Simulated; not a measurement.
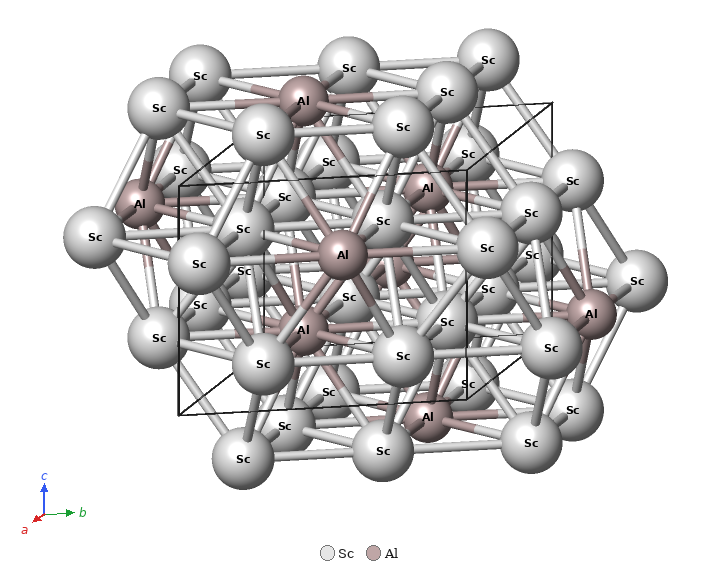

This ball-and-stick model is shown slightly off an axis. The wireframe shows the conventional unit cell. Periodic images bonded to atoms of the box are shown as well. Cell: a = 6.24 Å, b = 6.24 Å, c = 4.98 Å, α = 90.00°, β = 90.00°, γ = 120.00°.

The initial geometry was a structure listed in the Materials Project. Earlier steps of the study, as a rule a relaxation of our own, may have changed the cell and positions, so they can lie some per cent off the listed ones. It was run through an electronic-structure code as a DFT input.

### State composition, symmetry and coordination.

Its composition is Sc3Al. It is primitive hexagonal, space group P6_3/mmc (No. 194). Counting shared atoms by their share gives 6 Sc, 2 Al, or 8 atoms. The Sc atoms are each bonded to eight Sc and four Al in a distorted anticuboctahedral arrangement (about 3.0 to 3.2 Å to Sc, 3.0 to 3.1 Å to Al). Al is linked to twelve Sc in an anticuboctahedral arrangement at about 3.0 to 3.1 Å. The bonds build a three-dimensional framework.

Setup: DFT PBEsol, scalar-relativistic, plane waves, PAW; a cutoff energy of 420 eV, a 6×6×8 mesh of k-points, Gaussian smearing of 0.1 eV, no spin polarisation.

### What is the band gap, if any?

No gap: in this calculation bands cross the Fermi level.

### List the Bader charges.

Sc +0.70 e; Al -2.09 e.

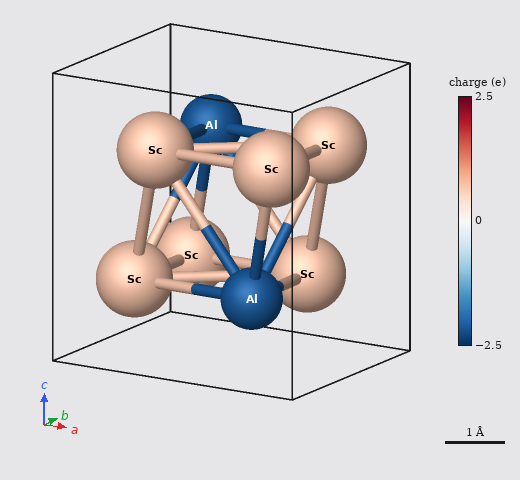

The atoms coloured by those charges. The run's cell of 8 atoms is drawn.

### Is the structure relaxed at this level of theory?

Yes. All forces vanish to within 0.01 eV/Å. The pressure is 0.0 GPa, close to zero.

Run time: a run of the PBEsol single point behind this (8 atoms in its input) took 60 s of wall time on 2 threads of Arm Neoverse V2, with a peak memory of 0.89 GiB. Command: `dft run input.yaml --threads 2 --pin off --max-ram 5120MiB --backend cpu --events-out ev --progress --plain --runs-dir out`. The host was shared, and the program was a development build.
